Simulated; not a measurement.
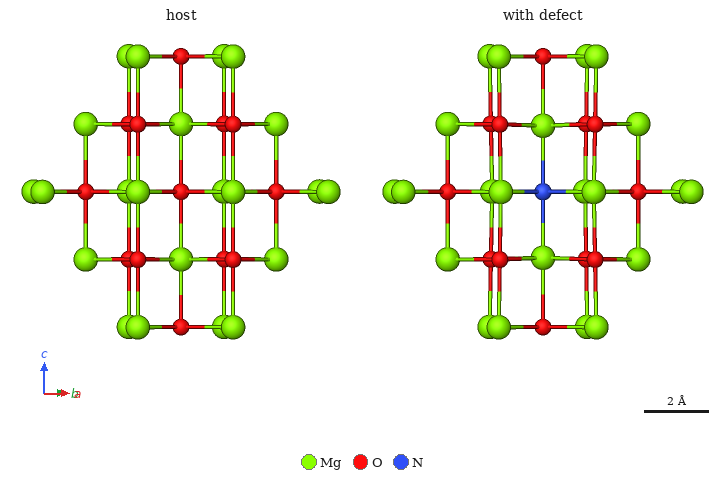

Left: perfect MgO. Right: the same region with one point defect, after relaxing the atoms in a supercell of 16 sites. Style: ball-and-stick. Shown: the atoms within 4.8 Å of one point, in a slice 4.2 Å thick across the line of sight, from a free direction.

Level of theory: DFT PBE, scalar-relativistic, plane waves, PAW. Set-up: plane-wave cutoff 420 eV; k-point mesh 2 × 2 × 2; occupations gaussian; smearing width 0.01 eV; no spin polarisation. The cell is small and the k-mesh coarse, so the numbers are rough. A uniform background neutralises the charged cell. The axes drawn are those of the host's conventional cell.

### What kind of defect was made?

An oxygen atom is replaced by nitrogen.

The charge state of the cell is −1.

### What does the relaxation do around it?

In the host the O atom has 6 Mg at 2.13 Å; the N atom ends with 6 Mg at 2.08 Å. Of the host's atoms, a magnesium atom moves furthest from its site, by 0.05 Å.

Wall time of the runs with 16 atoms in the input, where recorded: PBE single point, 3 s; PBE relaxation, 11 s. They ran on 4 threads of Intel Xeon at 2.5 GHz (Skylake/Cascade Lake). This isn't a like-for-like benchmark. The machines were shared with other jobs. The program was a development build.
